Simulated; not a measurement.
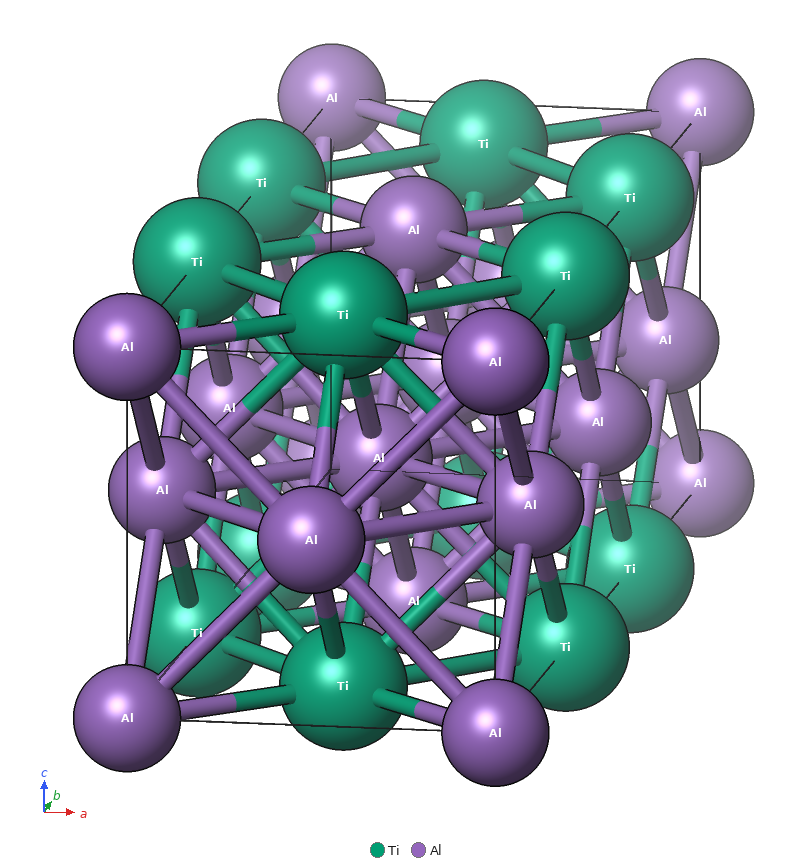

Ball-and-stick drawing of the structure, looking slightly off an axis. The edges of the conventional unit cell are marked.

Cell: a = 3.69 Å, b = 11.39 Å, c = 3.75 Å, α = 90.00°, β = 90.00°, γ = 90.00°.

The composition is TiAl2.

What kind of lattice is this?

Base-centred orthorhombic.

State the space group and its number.

Cmmm (No. 65), with Ti on 4i, Al on 2a, Al on 4j and Al on 2c.

Describe the bonded network.

The bonds build a three-dimensional framework.

Origin of the cell: a structure as deposited in the Crystallography Open Database. It was relaxed with DFT r2SCAN, scalar-relativistic, plane waves, PAW under a constraint or pressure on the cell, so some stress remains.

At this level of theory the cell isn't at rest (compressed, at 30 GPa), so its distances can differ from those at equilibrium, the more so the softer the solid.

Time and hardware: the run behind this (6 atoms in its input) took 3.3 min (wall time) on one thread of AMD EPYC 7R43 (Zen 3), with a peak memory of 0.96 GiB. The host was shared, and the program was a development build.
